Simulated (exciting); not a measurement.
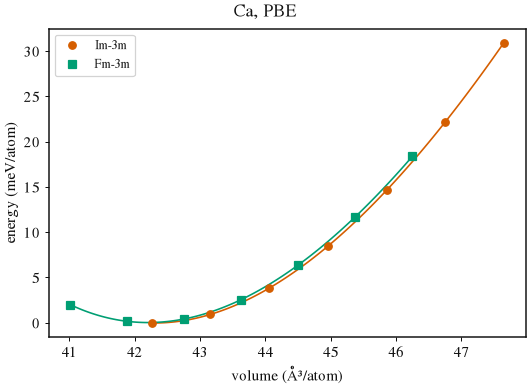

The plot gives the computed energy against volume, with one curve for each structure, for Ca. Each energy curve has its own zero, so the curves don't rank the structures.

Computed with exciting sodium: all-electron LAPW DFT, no spin polarisation; energies at scaled volumes of the given cell, shape and fractions fixed, counted from the fit's minimum, third-order Birch-Murnaghan fit. Level: PBE.

| setting | value |
| --- | --- |
| k mesh | 8×8×8 |
| occupations | Fermi–Dirac |
| smearing width | 0.05 eV |
| potentials | all electron LAPW+lo, shipped species files |

The numbers behind the figure:

Im-3m:
| volume (Å³/atom) | energy (meV/atom) |
| --- | --- |
| 42.26 | −0.01 |
| 43.16 | 0.98 |
| 44.06 | 3.79 |
| 44.96 | 8.45 |
| 45.86 | 14.63 |
| 46.76 | 22.13 |
| 47.66 | 30.88 |

Fm-3m:
| volume (Å³/atom) | energy (meV/atom) |
| --- | --- |
| 41.01 | 1.96 |
| 41.89 | 0.19 |
| 42.76 | 0.36 |
| 43.63 | 2.51 |
| 44.50 | 6.40 |
| 45.38 | 11.71 |
| 46.25 | 18.37 |

Caveats: the fit and the printed pressures may not fully agree, or the minimum may lie near the end of the range (Im-3m).

Timing: 14 of the runs behind this (PBE equation of state) needed 22 to 30 s of wall time each (median 25 s), on one thread of Arm Neoverse V2. Launch command: `OMP_NUM_THREADS=1 exciting_smp`. The hosts were shared with other jobs.
